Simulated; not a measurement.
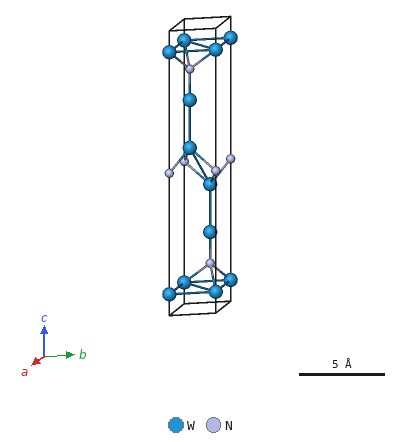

**Figure 1.** The structure (ball-and-stick view of the cell of the calculation, seen slightly off an axis). An atom can appear more than once, as a periodic image. Near neighbours in the periodic cell (some may lie outside the picture): W has 3 N at 2.09 Å and 7 W at 2.62 to 2.80 Å; W has 1 N at 1.91 Å and 7 W at 2.80 to 2.93 Å; W has 3 N at 2.05 Å and 10 W at 2.80 to 3.00 Å; N has 6 W at 2.05 Å; N has 4 W at 1.91 to 2.09 Å.

**Two runs on W2N**

System: W2N (P-3m1, 9 atoms in the cell).
Method of the first run: DFT PBEsol, scalar-relativistic, plane waves, PAW, no spin polarisation.

The structure derives from a Materials Project entry. Text and figures count atoms from 1; the logs count them from 0 in places.

### Input file, the first run
```yaml
crystal:
  lattice:
    - [2.8024643086, 0.0, 0.0]
    - [-1.4012321543, 2.4270052845, 0.0]
    - [0.0, 0.0, 17.4516839941]
  atoms:
    - { symbol: W, position: [0.0, 0.0, 0.0749276066] }
    - { symbol: W, position: [0.0, 0.0, 0.9250723934] }
    - { symbol: W, position: [0.3333333333, 0.6666666667, 0.2597706718] }
    - { symbol: W, position: [0.6666666667, 0.3333333333, 0.7402293282] }
    - { symbol: W, position: [0.3333333333, 0.6666666667, 0.4276344604] }
    - { symbol: W, position: [0.6666666667, 0.3333333333, 0.5723655396] }
    - { symbol: "N", position: [0.0, 0.0, 0.5] }
    - { symbol: "N", position: [0.3333333333, 0.6666666667, 0.1505163407] }
    - { symbol: "N", position: [0.6666666667, 0.3333333333, 0.8494836593] }
basis:
  ecutwfc: 420
kpoints:
  mp_grid: { grid: [18, 18, 4] }
hamiltonian:
  xc: pbesol
scf:
  occupations: { method: gaussian, width: 0.15 }
output:
  forces: true
  stress: true
  eigenvalues: true
```

Launched with:
```bash
dft run input.yaml --threads 2 --pin off --max-ram 5120MiB --backend cpu --events-out ev --progress --plain --runs-dir out
```

Hardware: 2 threads of AMD EPYC (Zen 5), 32 GiB of memory available, shared host.

### Output, shortened to warnings, some set-up lines, iterations and results (the first run)
```
Basis set: ecut = 420 eV, 2363 PW (Γ), exchange–correlation on 40×40×240 points (8 copies of the dense FFT grid, shifted against one another)
Symmetry: 12 space group operations
k-points: 138 of 1296
Initial density: superposition of atomic densities (neutral atoms: chi_scale 0, normalization atom), corrected by the library's trained network
[...]
SCF iter   1: F=—  HF=-62670.602757 eV  |F-HF|=—  |Δ(HF+E_count)|=         —  Δρ=2.62e-2  dr2=4.84e0  ethr=1.77e-3  ⟨swp⟩=5.2  Hψ=31329  notcnv=0
SCF iter   2: F=—  HF=-62670.380884 eV  |F-HF|=—  |Δ(HF+E_count)|=   2.22e-1  Δρ=1.23e-2  dr2=1.51e0  ethr=1.77e-3  ⟨swp⟩=1.3  Hψ=9594  notcnv=0  defer=63
SCF iter   3: F=—  HF=-62670.295760 eV  |F-HF|=—  |Δ(HF+E_count)|=   8.51e-2  Δρ=1.82e-3  dr2=3.51e-2  ethr=1.52e-3  ⟨swp⟩=1.6  Hψ=8516  notcnv=0  defer=64
SCF iter   4: F=—  HF=-62670.293636 eV  |F-HF|=—  |Δ(HF+E_count)|=   2.12e-3  Δρ=8.20e-4  dr2=3.60e-3  ethr=3.55e-5  ⟨swp⟩=1.8  Hψ=9234  notcnv=0  defer=81
SCF iter   5: F=—  HF=-62670.293323 eV  |F-HF|=—  |Δ(HF+E_count)|=   3.13e-4  Δρ=3.13e-4  dr2=3.30e-4  ethr=3.63e-6  ⟨swp⟩=2.0  Hψ=10875  notcnv=0  defer=95
SCF iter   6: F=—  HF=-62670.293294 eV  |F-HF|=—  |Δ(HF+E_count)|=   2.97e-5  Δρ=7.54e-5  dr2=1.99e-5  ethr=3.33e-7  ⟨swp⟩=2.0  Hψ=10958  notcnv=0  defer=99
SCF iter   7: F=—  HF=-62670.293365 eV  |F-HF|=—  |Δ(HF+E_count)|=   7.16e-5  Δρ=2.30e-5  dr2=1.73e-6  ethr=2.01e-8  ⟨swp⟩=2.2  Hψ=10675  notcnv=0  defer=232
SCF iter   8: F=—  HF=-62670.293365 eV  |F-HF|=—  |Δ(HF+E_count)|=   1.25e-7  Δρ=5.29e-6  dr2=1.05e-7  ethr=1.75e-9  ⟨swp⟩=2.0  Hψ=10112  notcnv=0  defer=232
SCF iter   9: F=-62670.293365 eV  HF=-62670.293365 eV  |F-HF|=4.74e-9  |Δ(HF+E_count)|=   1.08e-8  Δρ=1.56e-6  dr2=6.36e-9  ethr=1.01e-10  ⟨swp⟩=10.5  Hψ=30428  notcnv=0
SCF 1 converged in 9 iterations: F = -62670.293365 eV  dr2 = 6.36e-9
SCF converged after 9 iterations
Free energy (F): -62670.293365 eV
Harris-Foulkes:  -62670.293365 eV  (|F-HF|=4.74e-9)
Internal energy: -62670.222732 eV  (E = F + TS)
E sigma→0 (E₀):  -62670.258049 eV
Entropy (-TS):   -0.070633 eV (-7.848 meV/atom)
Fermi energy:    19.796217 eV
--- Per-component energies (eV) ---
  E_band       = -601.864731
  E_kinetic    = 3106.136002
  E_local      = -5144.208962  (includes V_loc(G=0)·N_el)
  E_nonlocal   = 161.714868
  E_hartree    = 1878.107688
  E_xc         = -1769.298226
  E_vxc        = -1659.199626  (∫ρ·V_xc dr)
  E_paw        = -50985.876697  (= ΣΔE_a)
  E_vpaw       = -822.524034  (= ΣTr[D̂ρ^β])
  E_aug_tail   = -0.000070  (compensation charges beyond the density's cutoff)
  E_ewald      = -9918.212385
  E_core_change = 1.415050  (= ΣΔE_core)
  E_smearing   = -0.070633  (= −TS)
  E_closure    = 0.000000  (closes the sum)
  Σ components = -62670.293365   (vs F -62670.293365, Δ=0.00e0)
--- Forces (eV/Å), atoms counted from 1 ---
  atom   1  W      0.00000000    -0.00000000     0.43786923
  atom   2  W     -0.00000000     0.00000000    -0.43786923
  atom   3  W      0.00000000     0.00000000     0.64423607
  atom   4  W     -0.00000000    -0.00000000    -0.64423607
  atom   5  W     -0.00000000    -0.00000000    -3.43874463
  atom   6  W      0.00000000     0.00000000     3.43874463
  atom   7  N     -0.00000000    -0.00000000     0.00000000
  atom   8  N     -0.00000000    -0.00000000    -0.18239789
  atom   9  N      0.00000000     0.00000000     0.18239789
  max |Σ_I F_I| component: 2.78e-17 eV/Å
--- Stress (GPa, compression-positive) ---
        7.521390       0.000000       0.000000
        0.000000       7.521390       0.000000
        0.000000       0.000000       7.872476
  P = ⅓ Tr σ = 7.6384 GPa (76.384 kbar)
```

For the second run the input was changed thus:
```diff
+  ecutrho_ratio: 9
+  dispersion: d3bjatm
```

How does the second run compare with the first run?

The total energies belong to different models, so their difference says nothing on which is more stable or more accurate. The pressure goes from 7.64 to 2.71 GPa. The number of SCF iterations is the same.

### Output, shortened to warnings, some set-up lines, iterations and results (the second run)
```
Basis set: ecut = 420 eV, 2363 PW (Γ), exchange–correlation on 60×60×360 points (8 copies of the dense FFT grid, shifted against one another)
Symmetry: 12 space group operations
k-points: 138 of 1296
Initial density: superposition of atomic densities (neutral atoms: chi_scale 0, normalization atom), corrected by the library's trained network
[...]
SCF iter   1: F=—  HF=-62674.649339 eV  |F-HF|=—  |Δ(HF+E_count)|=         —  Δρ=2.63e-2  dr2=4.84e0  ethr=1.77e-3  ⟨swp⟩=5.3  Hψ=31356  notcnv=0
SCF iter   2: F=—  HF=-62674.427347 eV  |F-HF|=—  |Δ(HF+E_count)|=   2.22e-1  Δρ=1.23e-2  dr2=1.51e0  ethr=1.77e-3  ⟨swp⟩=1.3  Hψ=9594  notcnv=0  defer=63
SCF iter   3: F=—  HF=-62674.342193 eV  |F-HF|=—  |Δ(HF+E_count)|=   8.52e-2  Δρ=1.81e-3  dr2=3.48e-2  ethr=1.52e-3  ⟨swp⟩=1.6  Hψ=8517  notcnv=0  defer=64
SCF iter   4: F=—  HF=-62674.340120 eV  |F-HF|=—  |Δ(HF+E_count)|=   2.07e-3  Δρ=8.15e-4  dr2=3.56e-3  ethr=3.52e-5  ⟨swp⟩=1.8  Hψ=9268  notcnv=0  defer=81
SCF iter   5: F=—  HF=-62674.339807 eV  |F-HF|=—  |Δ(HF+E_count)|=   3.14e-4  Δρ=3.11e-4  dr2=3.28e-4  ethr=3.60e-6  ⟨swp⟩=2.1  Hψ=10911  notcnv=0  defer=94
SCF iter   6: F=—  HF=-62674.339782 eV  |F-HF|=—  |Δ(HF+E_count)|=   2.45e-5  Δρ=7.49e-5  dr2=1.94e-5  ethr=3.31e-7  ⟨swp⟩=2.0  Hψ=10963  notcnv=0  defer=98
SCF iter   7: F=—  HF=-62674.339876 eV  |F-HF|=—  |Δ(HF+E_count)|=   9.38e-5  Δρ=2.32e-5  dr2=1.80e-6  ethr=1.96e-8  ⟨swp⟩=2.1  Hψ=10550  notcnv=0  defer=232
SCF iter   8: F=—  HF=-62674.339876 eV  |F-HF|=—  |Δ(HF+E_count)|=   1.30e-7  Δρ=5.37e-6  dr2=1.04e-7  ethr=1.82e-9  ⟨swp⟩=2.0  Hψ=10099  notcnv=0  defer=232
SCF iter   9: F=-62674.339876 eV  HF=-62674.339876 eV  |F-HF|=5.09e-9  |Δ(HF+E_count)|=   1.07e-8  Δρ=1.60e-6  dr2=6.80e-9  ethr=1.01e-10  ⟨swp⟩=10.5  Hψ=30458  notcnv=0
SCF 1 converged in 9 iterations: F = -62674.339876 eV  dr2 = 6.80e-9
SCF converged after 9 iterations
Free energy (F): -62674.339876 eV
Harris-Foulkes:  -62674.339876 eV  (|F-HF|=5.09e-9)
Internal energy: -62674.269243 eV  (E = F + TS)
E sigma→0 (E₀):  -62674.304559 eV
Entropy (-TS):   -0.070633 eV (-7.848 meV/atom)
Fermi energy:    19.796217 eV
--- Per-component energies (eV) ---
  E_band       = -601.864723
  E_kinetic    = 3106.135996
  E_local      = -5144.208988  (includes V_loc(G=0)·N_el)
  E_nonlocal   = 161.714895
  E_hartree    = 1878.107645
  E_xc         = -1769.298228
  E_vxc        = -1659.199630  (∫ρ·V_xc dr)
  E_paw        = -50985.876698  (= ΣΔE_a)
  E_vpaw       = -822.524036  (= ΣTr[D̂ρ^β])
  E_aug_tail   = -0.000013  (compensation charges beyond the density's cutoff)
  E_ewald      = -9918.212385
  E_disp       = -4.046517  (pairwise vdW)
  E_core_change = 1.415050  (= ΣΔE_core)
  E_smearing   = -0.070633  (= −TS)
  E_closure    = 0.000000  (closes the sum)
  Σ components = -62674.339876   (vs F -62674.339876, Δ=0.00e0)
--- Forces (eV/Å), atoms counted from 1 ---
  atom   1  W      0.00000000    -0.00000000     0.42683080
  atom   2  W     -0.00000000     0.00000000    -0.42683080
  atom   3  W      0.00000000     0.00000000     0.65803569
  atom   4  W     -0.00000000    -0.00000000    -0.65803569
  atom   5  W     -0.00000000    -0.00000000    -3.43742091
  atom   6  W      0.00000000     0.00000000     3.43742091
  atom   7  N     -0.00000000     0.00000000     0.00000000
  atom   8  N      0.00000000    -0.00000000    -0.18486763
  atom   9  N     -0.00000000     0.00000000     0.18486763
  max |Σ_I F_I| component: 9.71e-17 eV/Å
--- Stress (GPa, compression-positive) ---
        2.612612       0.000000       0.000000
        0.000000       2.612612       0.000000
        0.000000       0.000000       2.917886
  P = ⅓ Tr σ = 2.7144 GPa (27.144 kbar)
```

### The two runs side by side

```csv
quantity,the first run,the second run
outcome,converged,converged
free energy per atom (eV),−6963.3659,−6963.8155
"energy per atom, smearing taken to zero (eV)",−6963.3620,−6963.8116
gap on the mesh (eV),0.00,0.00
pressure (GPa),7.64,2.71
largest force (eV/Å),3.439,3.437
SCF iterations,9,9
irreducible k-points,138,138
plane waves at Γ,2363,2363
wall time (shared host),7.8 s,8.6 s
```

For both runs: Spin–orbit coupling is left out, which matters for W. The cell holds an odd number of electrons but the run has no spin polarisation. For the first run: The cell is under a pressure of 7.6 GPa at this level, so it is not at its volume of zero pressure.
